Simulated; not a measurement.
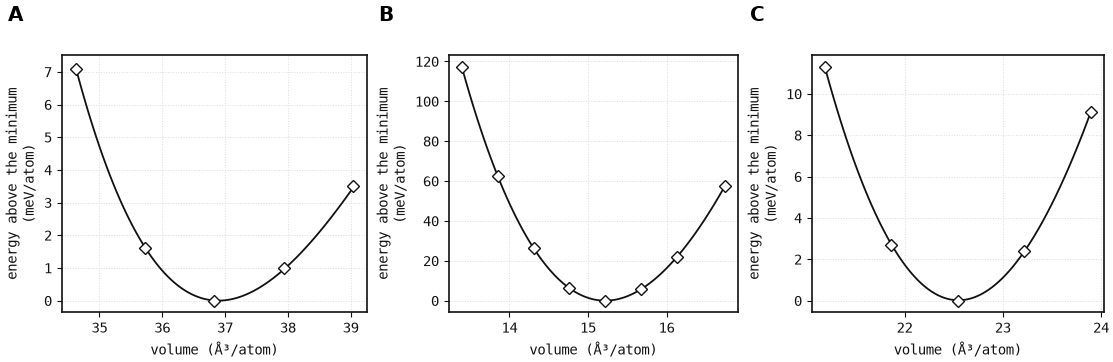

Each panel shows the energy above the minimum against volume for one of these solids: BiTeBr, P3m1 (No. 156); Mg, P6_3/mmc (No. 194); Ti₆O, P-31c (No. 163).

Computed with an electronic-structure code: third-order Birch-Murnaghan fit to density functional energies at scaled volumes of the given relaxed cell, shape and atoms relaxed at each volume; energies count from the fitted minimum; plane waves with PAW datasets, Γ-centred k mesh. Level: r2SCAN, no spin polarisation.

Match the panels to the solids.

Answer. A is BiTeBr (energy above the minimum from 0.0 meV/atom to 7.1 meV/atom, V0 36.89 Å³/atom, B0 12 GPa); B is Ti₆O (energy above the minimum from 0.0 meV/atom to 117.2 meV/atom, V0 15.22 Å³/atom, B0 141 GPa); C is Mg (energy above the minimum from 0.0 meV/atom to 11.3 meV/atom, V0 22.55 Å³/atom, B0 39.8 GPa).

For BiTeBr, limits of the calculation: pressure derivative unusual.

For Ti₆O, limits of the calculation: no spin polarisation, a magnetic state may lie lower.

Cost: 18 of the runs behind this (inputs of 2 to 14 atoms) needed 17 s to 5.8 min of wall time each (median 2.8 min), on 1 to 4 threads of various Arm Neoverse and Intel Xeon processors. The hosts were shared, and the program was a development build.
